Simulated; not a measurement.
Given this structure:

```
CELL_PARAMETERS angstrom
4.01938 0.00000 0.00000
0.00000 4.01938 0.00000
0.00000 0.00000 4.01938
ATOMIC_POSITIONS crystal
Ba 0.50000 0.50000 0.50000
Ti 0.00000 0.00000 0.00000
O 0.50000 0.00000 0.00000
O 0.00000 0.50000 0.00000
O 0.00000 0.00000 0.50000
```

What would you see if this were drawn?

This is BaTiO$_{3}$. Space group Pm-3m (No. 221), lattice primitive cubic. In terms of structure types, this is cubic perovskite. The cell comprises 1 formula unit: 1 Ba, 1 Ti, 3 O. The polyhedra are TiO6 octahedra; they share corners. Each Ba atom is coordinated by twelve O in a cuboctahedral arrangement at 2.84 Å. Each Ti has six O in an octahedral arrangement at 2.01 Å. O bonds to four Ba and two Ti in a distorted octahedral arrangement (2.84 Å to Ba, 2.01 Å to Ti). The bonds build a three-dimensional framework.

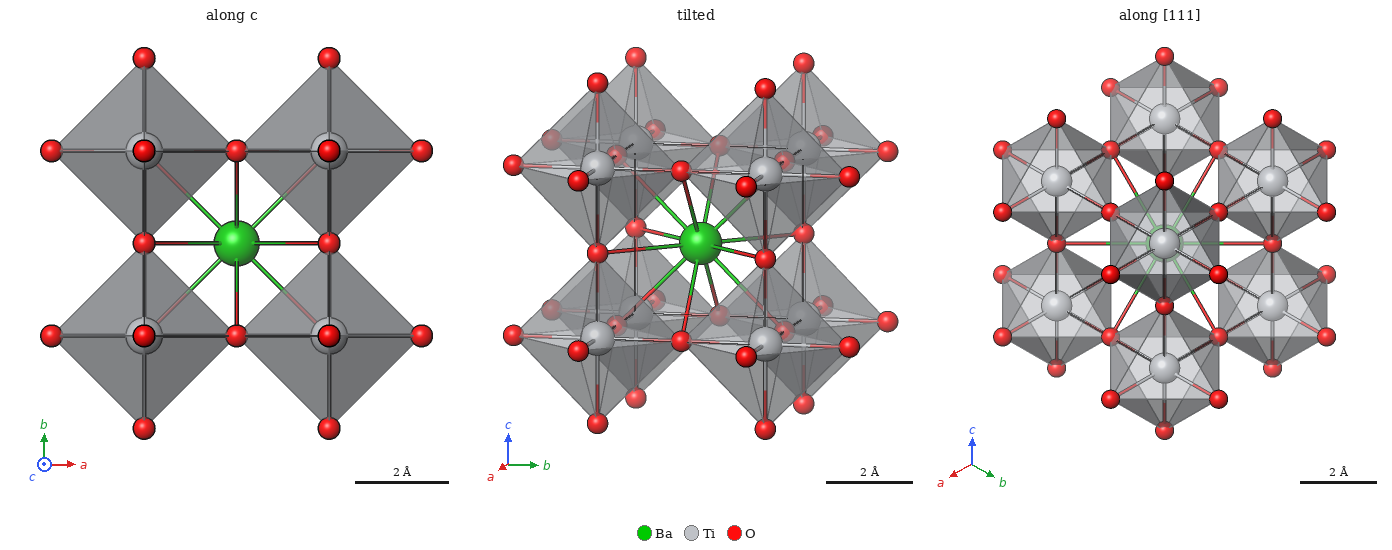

The figure gives a polyhedral picture of the atoms, viewed along the c axis, slightly off an axis and along [111]. Thin lines show the conventional unit cell, with boundary atoms drawn in all their periodic places. A few atoms beyond the faces are included. Colours: barium green, titanium light grey, oxygen red.

Provenance: a structure as deposited in the Crystallography Open Database, with elements exchanged, so it need not be a known form of the compound. The picture shows the end point of a geometry optimisation with the program, DFT PBE, scalar-relativistic, plane waves, PAW.

Run time: the PBE cell relaxation behind this (5 atoms in its input) needed 9.5 s of wall time on one thread of Intel Xeon Platinum 8488C (Sapphire Rapids), with a peak memory of 0.44 GiB. Command: `dft run input.yaml --threads 1 --pin off --max-ram 2560MiB --backend cpu --events-out ev --progress --plain --runs-dir out`. The host was shared, so the time is rough. The program was a development build.
